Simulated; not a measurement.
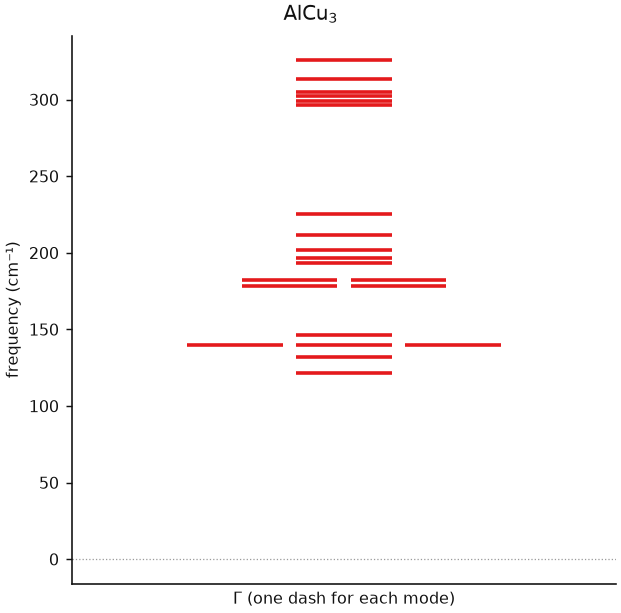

How it was computed, with an electronic-structure code: harmonic phonon frequencies at the zone centre with atoms at rest in the given cell, without the long-range term of polar modes, the three translations left out, imaginary frequencies are negative; plane waves with PAW datasets, Γ-centred k mesh. Level: LDA, no spin polarisation.

wave cutoff 420 eV; k mesh 8×8×8; occupations Fermi–Dirac; smearing width 0.15 eV; pressure 0 GPa; phonon method linear response.

The given structure:
```cif
data_structure
_symmetry_space_group_name_H-M 'P 1'
_symmetry_Int_Tables_number 1
_cell_length_a 4.1257
_cell_length_b 5.0620
_cell_length_c 4.4197
_cell_angle_alpha 90.000
_cell_angle_beta 90.000
_cell_angle_gamma 90.000
_cell_volume 92.30
loop_
_atom_site_label
_atom_site_type_symbol
_atom_site_fract_x
_atom_site_fract_y
_atom_site_fract_z
_atom_site_occupancy
Al1 Al 0.00000 0.00000 0.66414 1
Al2 Al 0.50000 0.50000 0.33586 1
Cu1 Cu 0.00000 0.50000 0.66840 1
Cu2 Cu 0.50000 0.00000 0.33160 1
Cu3 Cu 0.00000 0.25109 0.16369 1
Cu4 Cu 0.00000 0.74891 0.16369 1
Cu5 Cu 0.50000 0.24891 0.83631 1
Cu6 Cu 0.50000 0.75109 0.83631 1
```

Caption: Zone-centre optical phonon frequencies (the three acoustic modes are left out) for AlCu₃, space group Pmmn (No. 59).

No frequency is imaginary, so the structure is stable to these displacements (zone-boundary modes weren't tested here). The highest mode lies at 325.5 cm⁻¹.

Caveats: metal sensitive to the k mesh.

Cost: the LDA phonon run behind this took 8.3 min of wall time on 4 threads of Intel Xeon at 2.7 GHz, with a peak memory of 3.5 GiB. Launch command: `dft run input.yaml --threads 4 --pin off --max-ram 12288MiB --backend cpu --events-out ev --progress --plain --runs-dir out`. The host was shared, and the program was a development build.
